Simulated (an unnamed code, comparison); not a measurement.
System: MgGeN₂ (wurtzite-derived orthorhombic), space group Pna2_1 (No. 33).

Computed with the unnamed code: density functional and related methods for the ideal system with static nuclei, beside a published experiment.

The measurement: literature powder.

Settings: LDA: 420 eV, k mesh 4×4×6, own relaxed cell; PBE: 420 eV, k mesh 4×4×6, own relaxed cell; PBE+D3(BJ): 420 eV, k mesh 4×4×6, own relaxed cell; PBEsol: 420 eV, k mesh 4×4×6, own relaxed cell; r2SCAN: 500 eV, k mesh 4×4×6, own relaxed cell.

Predict the lattice constant b (Pna2_1, standard setting) by several levels of theory beside the measured value. The cases: LDA; PBE; PBE+D3(BJ); PBEsol; r2SCAN.

The measured value is 6.611 Å. Nearest: r2SCAN. From nearest to farthest: r2SCAN 6.606 (−0.1 %); PBE+D3(BJ) 6.617 (+0.1 %); PBEsol 6.625 (+0.2 %); LDA 6.557 (−0.8 %); PBE 6.666 (+0.8 %) (values in Å). The measurement lies within the span of the levels: LDA falls short and PBE overshoots, the usual pattern of over- and underbinding.

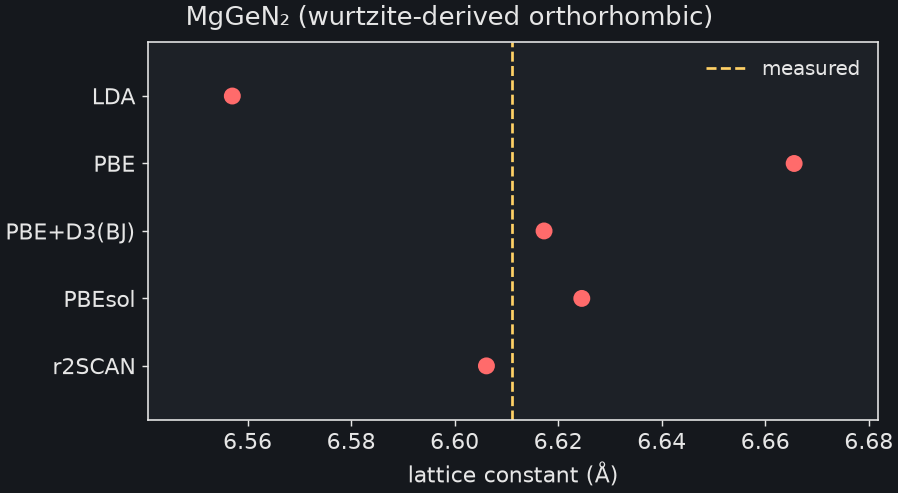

Keep in mind: measured value quoted from an earlier experiment; about the measurement and the calculation: same axis of the same Pna2₁ cell; measured on powder, presumably at room temperature, against static nuclei.

Notes kept with the whole set of runs made for this paper; some concern runs or levels that aren't shown here:
- Finished on this crystal but giving none of the quantities compared: PBE+SOC.

Timing: 6 of the runs behind this (unnamed code; inputs of 16 atoms) took 9.4 s to 2.5 min of wall time each (median 2 min), on 4 to 8 threads of Intel Xeon Platinum 8375C (Ice Lake) or Intel Xeon at 2.5 GHz (Skylake/Cascade Lake). Of these: PBE single point, 9.4 s on 4 threads; PBEsol cell relaxation, 2.5 min on 8 threads. This isn't a like-for-like benchmark. The hosts were shared with other jobs. The unnamed code was a development build.
